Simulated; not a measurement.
# CrI2: single-point calculation (part 1 of 3)

System: CrI2 (Cmc2₁, 6 atoms in the cell).
Method: DFT LDA+U, scalar-relativistic, plane waves, PAW, Ueff = 3 eV on Cr atom 1 d; Ueff = 3 eV on Cr atom 2 d, spin-polarised.

The structure derives from an entry of the Crystallography Open Database. It belongs to a series of runs on one base structure; here: total moment held at first, then free. Figures and captions count atoms from 1; the log counts them from 0 in places.

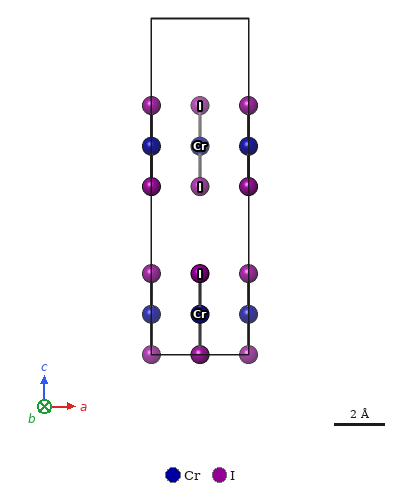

Fig. 1: The structure (ball-and-stick view of the cell 2 times as large as that of the calculation, set on its symmetry axes, along the b axis).

The input:
```yaml
crystal:
  lattice:
    - [1.95750006, -3.78000012, 0.0]
    - [1.95750006, 3.78000012, 0.0]
    - [0.0, 0.0, 13.55300043]
  atoms:
    - { symbol: Cr, position: [0.336, 0.664, 0.88], spin: 2.0 }
    - { symbol: Cr, position: [0.664, 0.336, 0.38], spin: 2.0 }
    - { symbol: I, position: [0.47, 0.53, 0.759] }
    - { symbol: I, position: [0.53, 0.47, 0.259] }
    - { symbol: I, position: [0.793, 0.207, 0.5] }
    - { symbol: I, position: [0.207, 0.793, 0.0] }
basis:
  ecutwfc: 420
  ecutrho_ratio: 4
kpoints:
  mp_grid: { grid: [6, 6, 2] }
hamiltonian:
  xc: lda
  hubbard:
    sites: [{ site: 0, l: d, u_eff: 3.0 }, { site: 1, l: d, u_eff: 3.0 }]
scf:
  occupations: { method: gaussian, width: 0.05 }
  lower_state_search: "off"
  max_iter: 150
output:
  forces: true
  stress: true
  eigenvalues: true
  populations: true
  hubbard: { sites: [{ site: 0, l: d }, { site: 1, l: d }] }
magnetization:
  spin_polarized: true
  initial_magnetization: 4.0
  spin_locking: { lock_magnetization: soft, n_iters: 6 }
```

Machine: 4 threads of Intel Xeon @ 2.50GHz (Skylake/Cascade Lake), 12 GiB of memory available, shared host.

Run as:
```bash
dft run input.yaml --threads 4 --pin off --max-ram 6144MiB --backend cpu --events-out ev --progress --plain --runs-dir out
```

The program's output:
```
Warning: output.stress: scf.convergence.dr2_threshold = 1e-7 eV (the SCF's general default) is looser than the 6e-10 eV advised for a printed stress (1e-10 eV for each atom of the cell: 6). What an SCF threshold leaves in a stress goes as its square root, and in the free energy as the threshold itself, and one threshold admits the most on a small cell: of the crystals measured, under no hybrid functional and no lock of the moments, on runs that ended without the residual-converged pass, on stresses that held no estimate of that error, the worst erred by over 100 MPa in a component at 1e-7 eV an atom and by under 5 at 1e-10. Set scf.convergence.dr2_threshold to 6e-10 eV or tighter. The threshold is an SCF's pass mark: one that does not reach it within its budget of iterations ends unconverged, or closes short of it on a stop that the run arms, and scf.convergence.dr2_threshold's page says what that costs each kind of run
Cr: projections on atomic orbitals take those of the free atom [Ne] 3s2 3p6 3d5 4s1, of charge +0.00 (hamiltonian.pseudopotentials.projection_atoms); the dataset's partial waves leave at most 7.0e-7 of an orbital's norm unspanned inside its sphere
I: projections on atomic orbitals take those of the free atom [Kr] 4d10 5s2 5p5, of charge +0.00 (hamiltonian.pseudopotentials.projection_atoms); the dataset's partial waves leave at most 9.4e-6 of an orbital's norm unspanned inside its sphere
Engine: dft, x86_64-unknown-linux-gnu
Pseudopotentials: kind: paw
Pseudopotential: Cr, paw, valence charge 14, recommended cutoff 420 eV (normal), Cr.paw
Pseudopotential: I, paw, valence charge 17, recommended cutoff 420 eV (normal), I.paw
Functional definition: SPW92
  exchange = slater_x
  correlation = pw_c
Crystal: 6 atoms, lattice volume = 200.567 Å³
Basis set: ecut = 420 eV, 3927 PW (Γ)
Bands: 60, of which v1, the nominal top of the filled ones, is band 48 counted from 1 (47 counted from 0)
Symmetry: 4 space group operations
Space group: Cmc21 (ITA 36), of the structure as read, at distance tolerance 5.9e-5 Å
Magnetic group: BNS 36.172 (UNI 270), of the structure as read, at distance tolerance 5.9e-5 Å
k-points: 26 of 72
Non-local potential: Cr, projectors of the file, l = 0: 3, l = 1: 2, l = 2: 3, l = 3: 1
Non-local potential: I, projectors of the file, l = 0: 2, l = 1: 2, l = 2: 2, l = 3: 2
PAW form: soft (Blöchl's): semilocal exchange-correlation on the pseudo side does not see the compensation charge
PAW frozen core: Cr, regenerated for the run's functional, and the local potential with it (the file was generated under x = pbe(κ = 0.804, μ = 0.2195149727645171), c = pbe(β = 0.06672455060314922))
PAW frozen core: I, regenerated for the run's functional, and the local potential with it (the file was generated under x = pbe(κ = 0.804, μ = 0.2195149727645171), c = pbe(β = 0.06672455060314922))
PAW one-centre angular grid: Cr, 590 points (default); XC on 64 Gauss nodes
PAW one-centre angular grid: I, 590 points (default); XC on 64 Gauss nodes
Initial density: superposition of atomic densities (chi_scale 0.1, normalization cell, long waves kept (reshape's long-wave potential 0.10 eV rms))
Starting moments: Σ|m| = 4 μB on 2 of 6 sites
Initial wavefunctions: pseudopotential atomic-orbital guess
Functional: x = slater, c = lda
```

Time and hardware: the run behind this (6 atoms in its input) took 2 min of wall time on 4 threads of Intel Xeon Platinum 8259CL (Skylake/Cascade Lake). The machine was shared, so the time is rough. The program was a development build.
